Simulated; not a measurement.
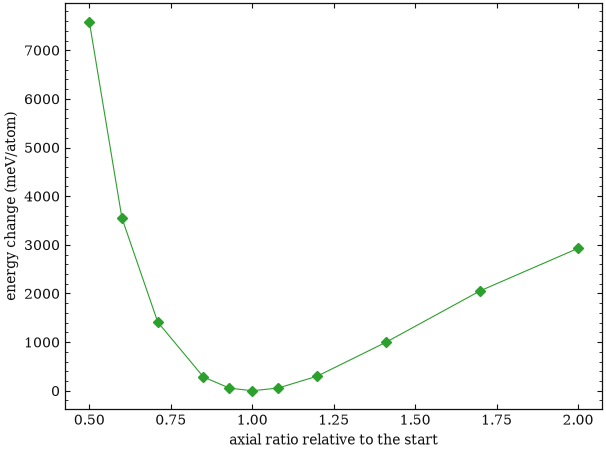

The figure shows the energy change against relative axial ratio.

Calculation: deformation of a crystal at fixed volume, lengths along the axis scaled against those across it, fractional coordinates fixed, by plane-wave density functional theory with PAW datasets, free energies less that of the undisturbed cell, pressure positive in compression; scalar-relativistic. Level: PBE, no spin polarisation.

**For which of these solids was it computed?**
A. AlN, F-43m (No. 216), 10.4 Å³/atom, path trigonal
B. Ge, Fd-3m (No. 227), 23.9 Å³/atom, path tetragonal
C. HfB, Fm-3m (No. 225), 12.3 Å³/atom, path trigonal

A, AlN: energy change from 0 meV/atom to 7582 meV/atom. The others give: HfB, energy change from 0 meV/atom to 1472 meV/atom; Ge, energy change from 0 meV/atom to 444 meV/atom.

For AlN, limits of the calculation: atoms far too close at some points of the scan; gap closes along the scan on a mesh chosen for the insulator; no spin polarisation, a magnetic state may lie lower; reference crystal is not relaxed.

For HfB, limits of the calculation: reference crystal is not relaxed.

Cost: 35 of the runs behind this (PBE single point; inputs of 2 atoms) needed 0.55 to 44 s of wall time each (median 18 s), on one thread of various Arm Neoverse and Intel Xeon processors. Launch command: `dft run input.yaml --threads 1 --pin off --max-ram 2560MiB --backend cpu --events-out ev --progress --plain --runs-dir out`. The hosts were shared, and the program was a development build.
